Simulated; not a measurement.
```yaml
crystal:
  lattice:
    - [2.72525, -2.72525, 0.00000]
    - [2.72525, 0.00000, -2.72525]
    - [5.45050, 5.45050, 5.45050]
  atoms:
    - { symbol: Ga, position: [0.66667, 0.66667, 0.33333] }
    - { symbol: Ga, position: [0.00000, 0.00000, 0.00000] }
    - { symbol: Ga, position: [0.33333, 0.33333, 0.66667] }
    - { symbol: P, position: [0.66667, 0.66667, 0.08333] }
    - { symbol: P, position: [0.00000, 0.00000, 0.75000] }
    - { symbol: P, position: [0.33333, 0.33333, 0.41667] }
```

Space group F-43m; computed pressure about 3 GPa in this cell.

All numbers below come from an electronic-structure code, DFT PBE, scalar-relativistic, plane waves, PAW.

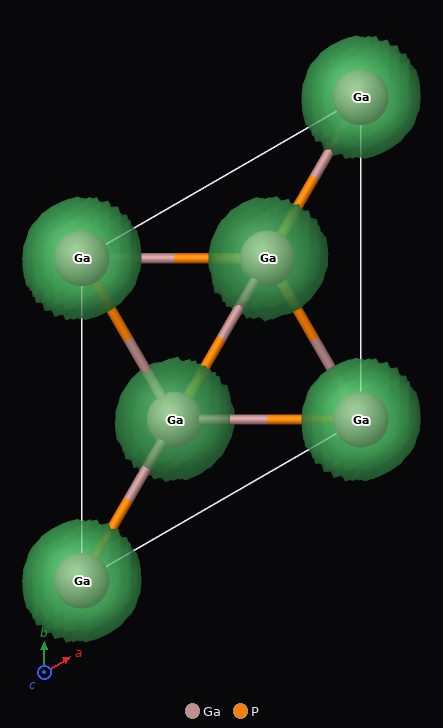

GaP. Isosurface of the valence electron density at 1 e/Å³ (green), seen along the c axis. Sticks mark near contacts.

In a PAW calculation such maps are meaningful between the atoms, not at the nuclei.

Question: How is the density connected at this value?

Answer: At this value the density breaks into separate islands; it holds about 50 % of the electrons treated as valence (semicore included). It bridges none of the near contacts. It is pinched off along the sampled Ga–P (2.36 Å) contacts. On the grid the lowest density along these lines, outside the cores, is 0.53 e/Å³ (Ga–P, 2.36 Å).

Question: Metal or insulator at this level of theory?

Answer: It is gapped, with a Kohn–Sham gap of 1.7 eV at the computed k-points (the band edges may lie off the mesh, which would make the gap smaller).

The PBE single point behind this (6 atoms in its input) took 7.8 s on 2 threads of Arm Neoverse V1, with a peak memory of 0.38 GiB. Launch command: `dft run input.yaml --threads 2 --pin off --max-ram 5120MiB --backend cpu --events-out ev --progress --plain --runs-dir out`. The host was shared with other jobs. The program was a development build.
